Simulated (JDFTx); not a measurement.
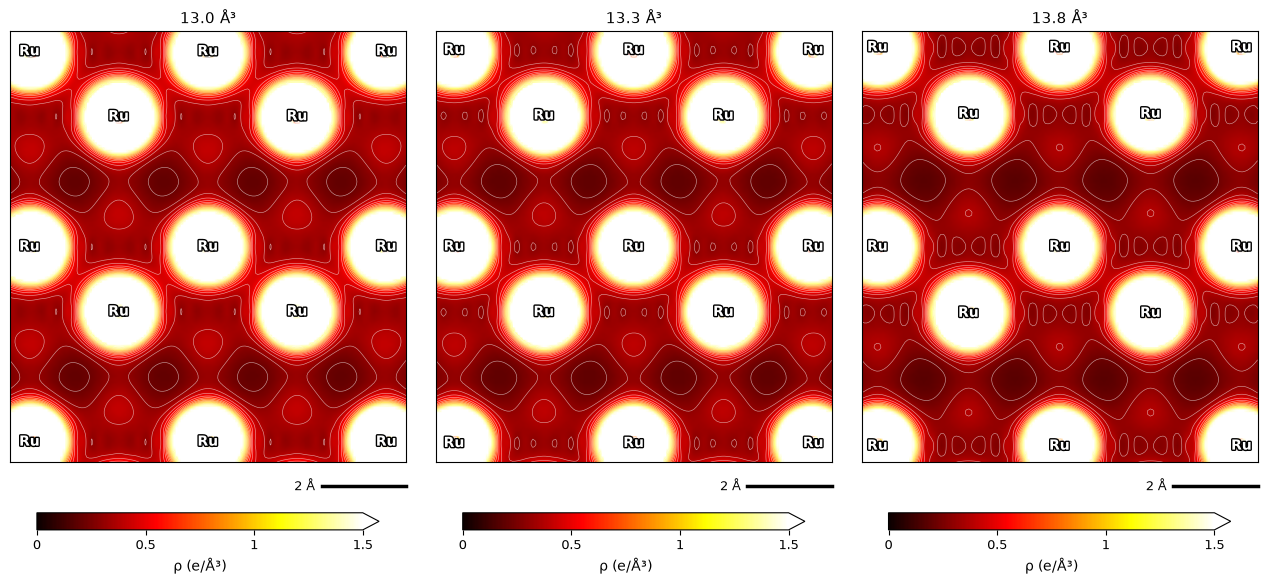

Ru. The valence pseudo-density of cells scaled evenly to different volumes (given per atom above each panel), on the (110) plane of each (indices in the axes of the cell below), at one length scale and on one colour scale.

Level of theory: Kohn-Sham DFT of a periodic cell, LDA, PseudoDojo-SR-LDA-0.4.1-standard in JDFTx.

In a pseudopotential calculation such maps are meaningful between the atoms, not at the nuclei.

The largest cell:

```
Ru
1.0
     2.74141    0.00000    0.00000
    -1.37070    2.37413    0.00000
     0.00000    0.00000    4.33825
Ru
2
Direct
  0.66667 0.33333 0.75000
  0.33333 0.66667 0.25000
```

| volume (Å³/atom) | Ru–Ru contact in the plane (Å) | ρ at its midpoint (e/Å³) | pressure (GPa) | 
| --- | --- | --- | --- |
| 13.03 | 2.615 | 0.460 | 2.4 | 
| 13.30 | 2.633 | 0.445 | −5.0 | 
| 13.57 | 2.650 | ? | ? | 
| 13.85 | 2.668 | 0.418 | −17.4 | 
| 14.12 | 2.685 | 0.406 | −22.6 | 

**What values belong in the row with question marks?**

Over the known rows ln ρ falls by 1.78 per Å of Ru–Ru distance (a least-squares line), which gives 0.432 e/Å³ at 2.650 Å; the calculation gives 0.432 e/Å³. For the pressure, a straight line in volume between the neighbouring rows gives −11.1 GPa; the calculation gives −11.6, lower because pressure rises ever faster on compression.

Time and hardware: 5 timed runs behind this (LDA equation of state; inputs of 2 atoms) took 45 to 50 s of wall time each (median 47 s), on one thread of AMD EPYC 9R45 (Zen 5). Launch command: `jdftx -c 1 -i Ru.in -o Ru.out`. The hosts were shared with other jobs, which can slow a run.
